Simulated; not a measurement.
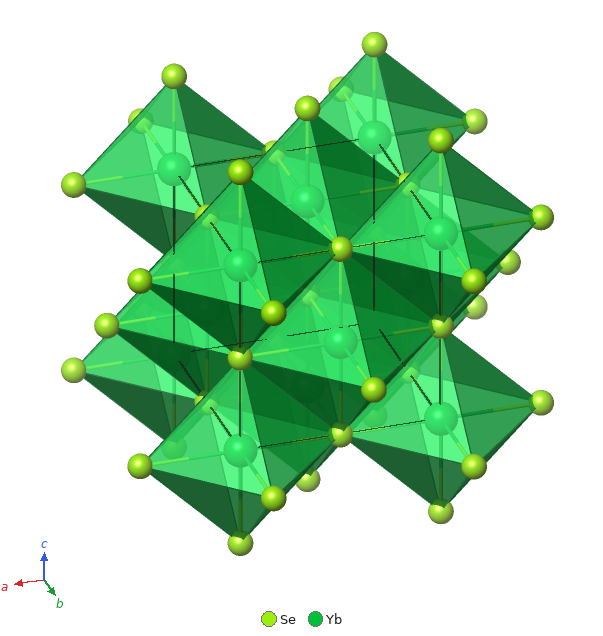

View from a general direction, drawn as a polyhedral model. One conventional unit cell is outlined, and atoms on its boundary appear in each equivalent place. Some neighbours outside the box are added. Cell: a = 5.651 Å, b = 5.651 Å, c = 5.651 Å, α = 90.00°, β = 90.00°, γ = 90.00°.

Describe the arrangement of the atoms.

- Its composition is YbSe.
- The symmetry is that of Fm-3m (No. 225), on a face-centred cubic lattice.
- Its structure type: rock salt (NaCl type).
- One cell contains 4 Yb, 4 Se, 8 atoms in all.
- The polyhedra are YbSe6 octahedra; they share corners and edges.
- Se sits among six Yb in an octahedral arrangement at about 2.8 Å. Yb is coordinated by six Se in an octahedral arrangement at about 2.8 Å.
- The bonds build a three-dimensional framework.

Provenance: a structure as deposited in the Crystallography Open Database, scaled to 99.5 % of the listed volume; not relaxed. An electronic-structure calculation with the program was run on it.

At this level of theory the cell isn't at rest (compressed, at 6 GPa), so its distances can differ from those at equilibrium, the more so the softer the solid.

The run behind this (4 atoms in its input) needed 77 s (wall time) on one thread (processor not recorded). The program was a development build.
